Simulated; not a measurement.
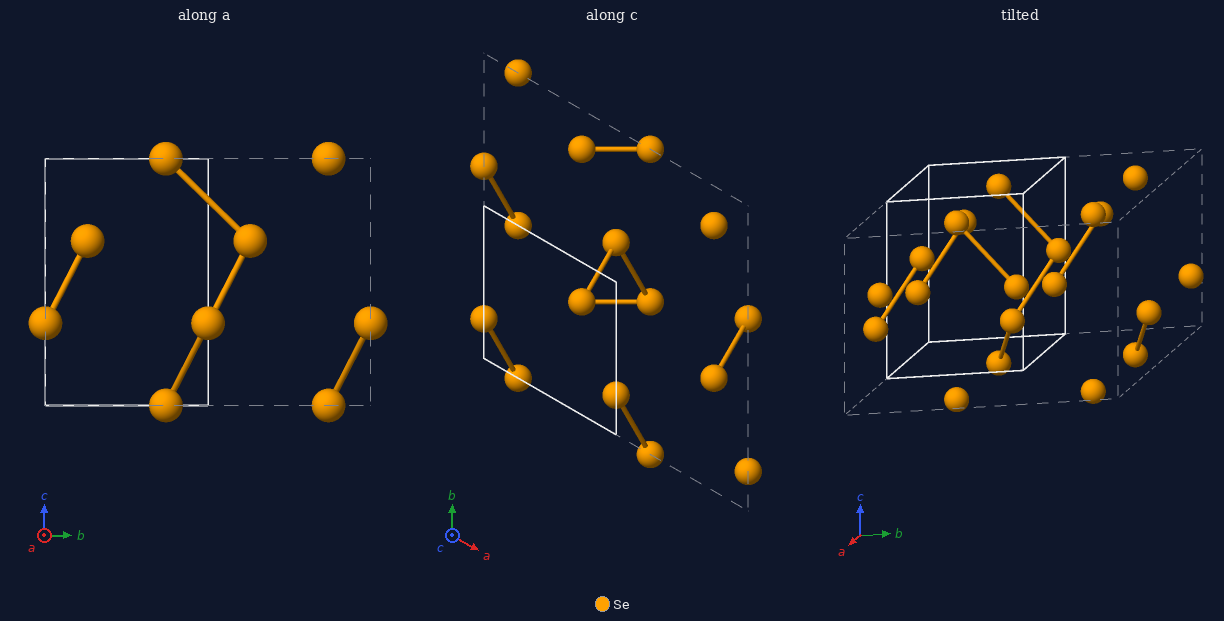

View along the a axis, along the c axis and slightly off an axis, drawn as a ball-and-stick model. 2×2×1 cells are drawn; the solid outline is the conventional unit cell. Cell: a = 3.917 Å, b = 3.917 Å, c = 5.145 Å, α = 90.00°, β = 90.00°, γ = 120.00°.

Describe the arrangement of the atoms.

The element is selenium. Space group P3_121 (No. 152), lattice primitive hexagonal. The cell holds three atoms. Se bonds to two Se in a bent arrangement at about 2.5 Å. The bonds build Se chains along [001].

The structure comes from a structure as deposited in the Crystallography Open Database. Earlier steps of the study, as a rule a relaxation of our own, may have changed the cell and positions, so they can lie some per cent off the listed ones. It went into a calculation with the program.

At this level of theory the run's own cell isn't at rest (compressed, at 5 GPa), so its distances can differ from those at equilibrium, the more so the softer the solid.

Cost: the run behind this (3 atoms in its input, 2 SCF iterations) needed 45 s of wall time on one thread of Arm Neoverse V1, with a peak memory of 0.39 GiB. The host was shared, so the time is rough. The program was a development build.
